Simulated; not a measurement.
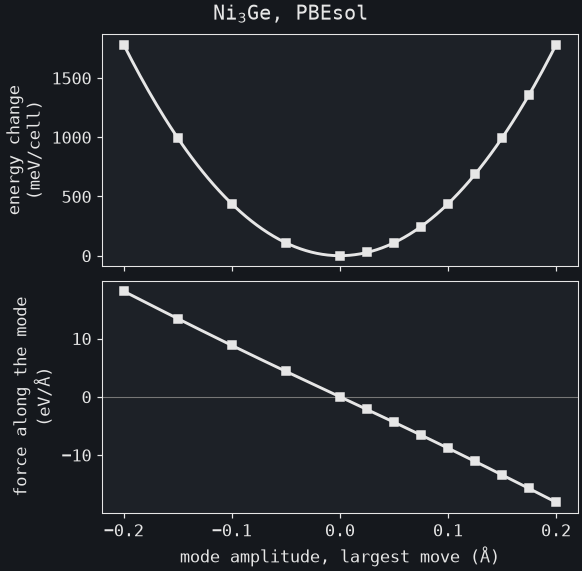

Caption: Energy change and force along the mode against mode amplitude for Ni₃Ge, space group Pm-3m (No. 221).

The points at mode amplitude −0.15, −0.05, 0.1 and 0.2 follow from computed ones by symmetry.

The energy rises on both sides of the starting structure, which is therefore the lowest of these points. The energy change is 1779.8 meV/cell at mode amplitude −0.200 Å and 1779.8 meV/cell at 0.200 Å; the lowest computed point is at mode amplitude 0.000 Å (0.0 meV/cell). The force along the mode falls from 18.1 eV/Å at mode amplitude −0.200 Å to −18.1 eV/Å at 0.200 Å, and changes sign near 0.000 Å. The harmonic force constant k (E = k x²/2 near the start) is 86.8 eV/Å². The phonon wavenumber is 299 cm⁻¹.

Method: a normal mode of the cell frozen into a crystal at growing amplitude, by plane-wave density functional theory with PAW datasets, free energies less that of the undisturbed cell; scalar-relativistic. Level: PBEsol, no spin polarisation.

- wave cutoff: 420 eV
- k mesh: 12×12×12
- occupations: Gaussian
- smearing width: 0.15 eV
- k shift: (0, 0, 0) (mesh steps)
- start: relaxed

Starting cell:
```yaml
crystal:
  lattice:
    - [-3.52491, 0.00000, -3.52491]
    - [0.00000, -3.52491, -3.52491]
    - [-3.52491, -3.52491, 0.00000]
  atoms:
    - { symbol: Ni, position: [0.50000, 0.00000, 0.00000] }
    - { symbol: Ni, position: [0.00000, 0.50000, 0.50000] }
    - { symbol: Ni, position: [0.50000, 0.00000, 0.50000] }
    - { symbol: Ni, position: [0.00000, 0.50000, 0.00000] }
    - { symbol: Ni, position: [0.00000, 0.00000, 0.50000] }
    - { symbol: Ni, position: [0.50000, 0.50000, 0.00000] }
    - { symbol: Ge, position: [0.00000, 0.00000, 0.00000] }
    - { symbol: Ge, position: [0.50000, 0.50000, 0.50000] }
```

Displacement pattern for amplitude 1 (x, y, z for each atom, in the order of the cell):
```csv
atom,x,y,z
Ni1,0.00,0.00,0.73
Ni2,0.00,0.00,0.73
Ni3,0.00,0.00,0.73
Ni4,0.00,0.00,0.73
Ni5,0.00,0.00,-1.00
Ni6,0.00,0.00,-1.00
Ge7,0.00,0.00,-0.38
Ge8,0.00,0.00,-0.38
```

Caveats: no spin polarisation, a magnetic state may lie lower.

Time and hardware: 9 of the runs behind this (PBEsol single point; inputs of 8 atoms) took 6.1 to 32 s of wall time each (median 23 s), on 2 threads of AMD EPYC 9R45 (Zen 5). Launch command: `dft run input.yaml --threads 2 --pin off --max-ram 5120MiB --backend cpu --events-out ev --progress --plain --runs-dir out`. The hosts were shared with other jobs. The program was a development build.
